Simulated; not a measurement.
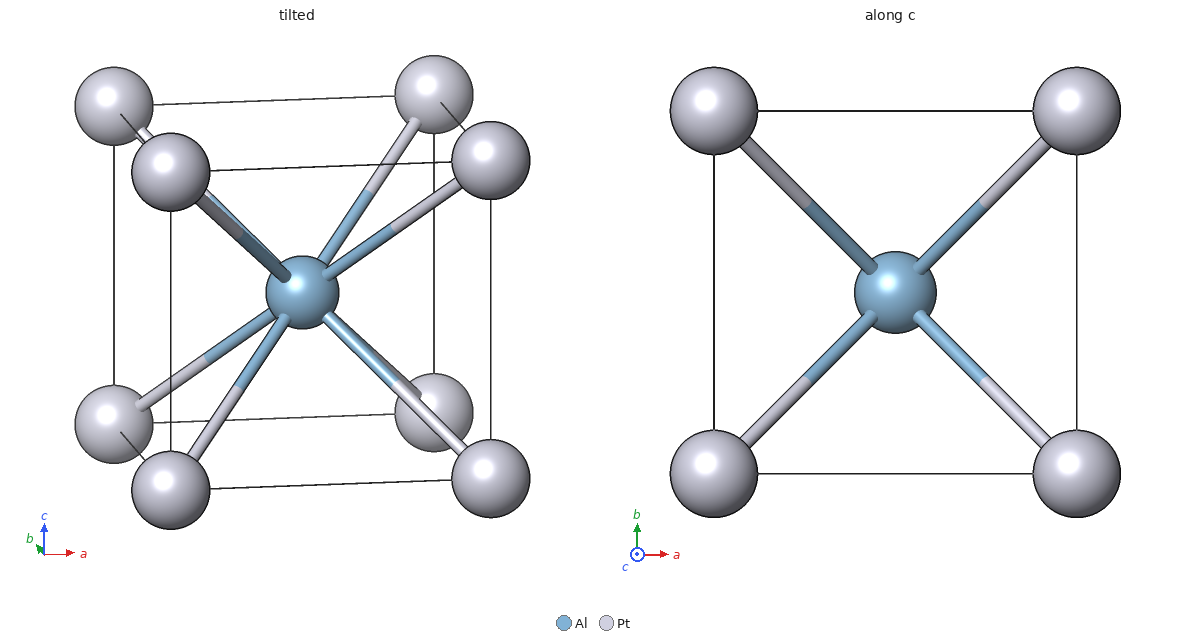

The image is a ball-and-stick drawing of a crystal, viewed slightly off an axis and along the c axis. The conventional unit cell is outlined; an atom on or near a face, edge or corner is repeated at each equivalent position.

Bonds shown: Al–Pt up to 3.00 Å (cut-off distances).

Formula?

Answer. AlPt. The cell holds 1 Al, 1 Pt, counting shared atoms by their share.

Give the crystal system and centring.

Answer. Primitive cubic.

What space-group symmetry does the structure have?

Answer. Pm-3m (No. 221), with Al on 1b and Pt on 1a.

What kind of network do the bonds form?

Answer. The bonds build a three-dimensional framework.

The structure comes from a structure as deposited in the Crystallography Open Database, with elements exchanged, so it need not be a known form of the compound. The geometry comes from a coarse first relaxation with the program, DFT PBE, scalar-relativistic, plane waves, PAW.

Cost: the PBE cell relaxation behind this (2 atoms in its input) took 4.7 s of wall time on one thread (processor not recorded). Launch command: `dft run input.yaml --threads 1 --pin off --max-ram 1331MiB --backend cpu --events-out ev --progress --plain --runs-dir out`. The program was a development build.
